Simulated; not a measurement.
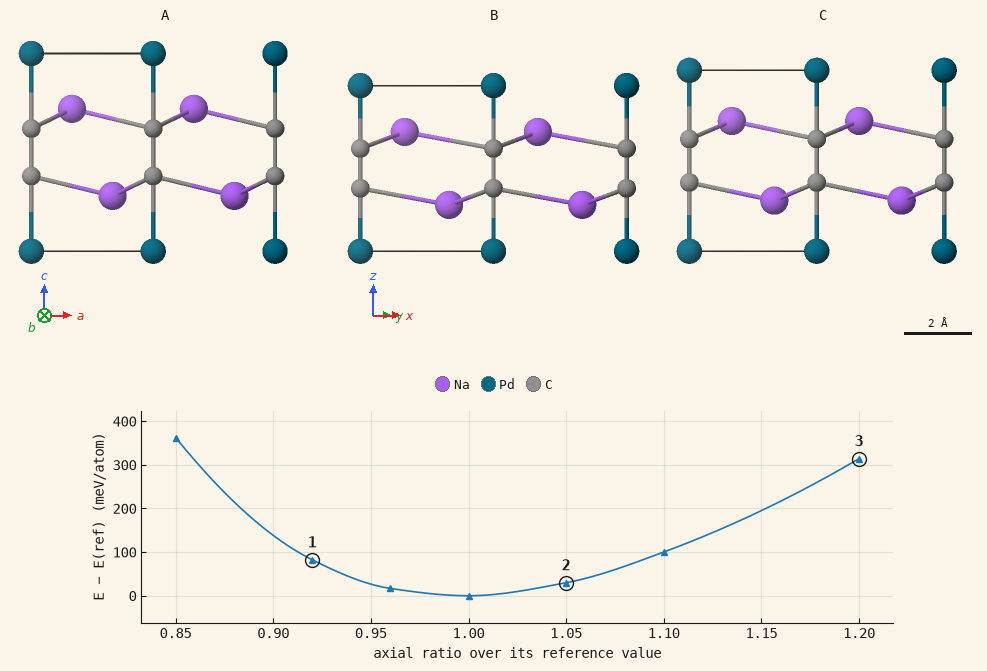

Energy scan for solid Na$_{2}$PdC$_{2}$ (P-3m1), in which the ratio of the cell's length along z to its lengths across, counted as 1 for the reference, is changed at fixed volume (a c/a path), with the atoms kept at their fractional coordinates. x, y and z are the Cartesian axes of the input. The frames are shuffled; the numbered points of the plot belong to them. The picture is a ball-and-stick view of the cell of the calculation, repeated 2 × 2 × 1 with one cell outlined, seen along the b axis.

Level of theory: DFT PBE, scalar-relativistic, plane waves, PAW. Settings: plane-wave cutoff 420 eV; k-point mesh 9 × 9 × 6; occupations gaussian; smearing width 0.05 eV; no spin polarisation. Energies (free energies at the smearing named) are counted from the cell as listed in its source, which wasn't relaxed.

> Match the frames to the points.

Point 1 is frame B (the relative ratio 0.92, 82 meV/atom); 2 is frame C (the relative ratio 1.05, 30 meV/atom); 3 is frame A (the relative ratio 1.20, 314 meV/atom). The lowest computed point lies at the relative ratio 1.00 (0 meV/atom). The end points stand at 362 meV/atom (0.85) and 314 meV/atom (1.20). The distortion keeps the space group P-3m1. At the relative ratio 1.20 the cell of the drawing goes a 4.512 → 4.246 Å, b 4.512 → 4.246 Å, c 5.283 → 5.966 Å.

Run times: 7 of the runs behind this (PBE single point; inputs of 5 atoms) took 6.1 to 7.2 s of wall time each (median 6.6 s), on one thread (processor not recorded). The program was a development build.
